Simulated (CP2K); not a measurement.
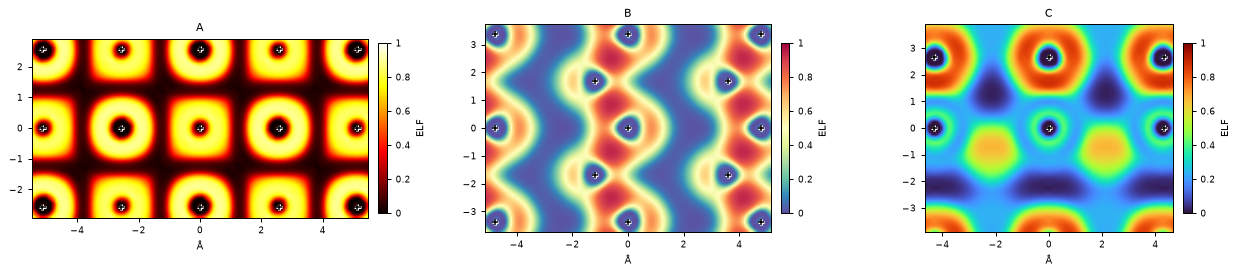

The electron localisation function of 3 systems, each on a plane through atoms (crosses mark nuclei in the plane).

Method: CP2K 2026.2, Kohn-Sham DFT of a periodic cell, PBE, GTH-PBE with UZH-TZVP basis.

System 1: InAs, the (010) plane of the conventional cell. Space group P6₃mc; a cell that goes back to a database of computed crystals (as listed there, or changed since), not necessarily the ambient phase; computed pressure about 2 GPa in this cell.

```
CELL_PARAMETERS angstrom
4.31140 0.00000 0.00000
-2.15570 3.73378 0.00000
0.00000 0.00000 7.08879
ATOMIC_POSITIONS crystal
In 0.33333 0.66667 0.00059
In 0.66667 0.33333 0.50059
As 0.33333 0.66667 0.37491
As 0.66667 0.33333 0.87491
```

System 2: BAs, the (011̄) plane of the conventional cell. Space group F-43m; computed pressure about 4 GPa in this cell.

```cif
data_structure
_symmetry_space_group_name_H-M 'P 1'
_symmetry_Int_Tables_number 1
_cell_length_a 4.7770
_cell_length_b 4.7770
_cell_length_c 4.7770
_cell_angle_alpha 90.000
_cell_angle_beta 90.000
_cell_angle_gamma 90.000
_cell_volume 109.01
loop_
_atom_site_label
_atom_site_type_symbol
_atom_site_fract_x
_atom_site_fract_y
_atom_site_fract_z
_atom_site_occupancy
As1 As 0.25000 0.75000 0.75000 1
As2 As 0.75000 0.25000 0.75000 1
As3 As 0.25000 0.25000 0.25000 1
As4 As 0.75000 0.75000 0.25000 1
B1 B 0.00000 0.50000 0.50000 1
B2 B 0.50000 0.00000 0.50000 1
B3 B 0.00000 0.00000 0.00000 1
B4 B 0.50000 0.50000 0.00000 1
```

System 3: SrO, the (100) plane of the conventional cell. Space group Fm-3m; computed pressure about 5 GPa in this cell.

```
Sr O
1.0
     3.62930    2.09538   -2.96331
     0.00000    4.19075    2.96331
     3.62930   -2.09538    2.96331
Sr O
4 4
Direct
  0.00000 0.50000 0.00000
  0.00000 0.00000 0.50000
  0.50000 0.00000 0.00000
  0.50000 0.50000 0.50000
  0.00000 0.00000 0.00000
  0.00000 0.50000 0.50000
  0.50000 0.50000 0.00000
  0.50000 0.00000 0.50000
```

**Match each panel to its system.**

Panel A is system 3, SrO: the plane holds Sr and O. Sr–O (2.57 Å): the ELF is about 0.10 at the midpoint: an ionic contact with no shared pair. Panel B is system 2, BAs: the plane holds As and B. B–As (2.07 Å): the ELF peaks at about 0.95 between the atoms: a shared electron pair. Panel C is system 1, InAs: the plane holds In and As. In–As (2.65 Å): the ELF is about 0.55 at the midpoint.

Time and hardware: 3 timed runs behind this (PBE single point; inputs of 2 to 4 atoms) took 35 to 79 s of wall time each, on one thread of Arm Neoverse V1 or Arm Neoverse V2. Launch command of the longest: `OMP_NUM_THREADS=1 cp2k.psmp -i inas_scf.inp -o inas_scf.out`. The hosts were shared, so the times are rough.
